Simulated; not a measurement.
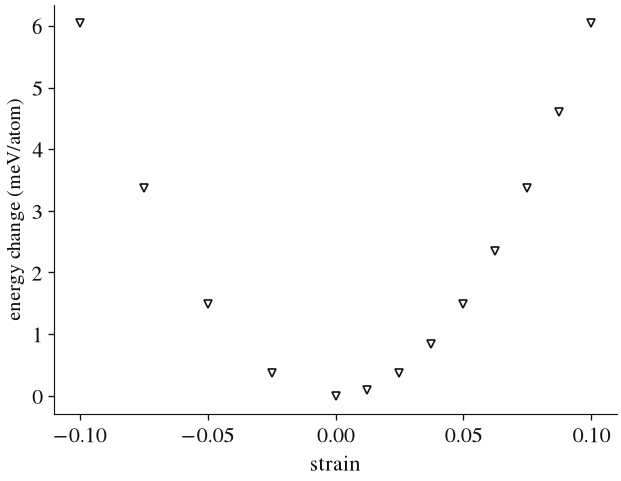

Plotted: energy change against strain.

Computed with an electronic-structure code: homogeneous strain of a crystal along one Voigt pattern with engineering shear, fractional coordinates fixed, by plane-wave density functional theory with PAW datasets, free energies less that of the undisturbed cell, pressure positive in compression; scalar-relativistic. Level: r2SCAN, no spin polarisation.

**For which of these solids was it computed?**
A. KBr, Fm-3m (No. 225), 35.7 Å³/atom, strain pattern [0, 0, 0, 0, 1, 0]
B. NaI, Fm-3m (No. 225), 33.9 Å³/atom, strain pattern [1, 0, 0, 0, 0, 0]
C. ScCu, Pm-3m (No. 221), 17.3 Å³/atom, strain pattern [1, 0, 0, 0, 0, 0]

A, KBr: energy change from 0.00 meV/atom to 6.04 meV/atom. The others give: NaI, energy change from 0 meV/atom to 165 meV/atom; ScCu, energy change from −1.09 meV/atom to 6.25 meV/atom.

For KBr, limits of the calculation: reference crystal is not relaxed.

For NaI, limits of the calculation: reference crystal is not relaxed.

For ScCu, limits of the calculation: reference crystal is not relaxed.

Timing: 28 of the runs behind this (r2SCAN single point; inputs of 2 atoms) took 4.4 to 49 s of wall time each (median 7.2 s), on one thread of Arm Neoverse N1 or Arm Neoverse V1. The hosts were shared with other jobs. The program was a development build.
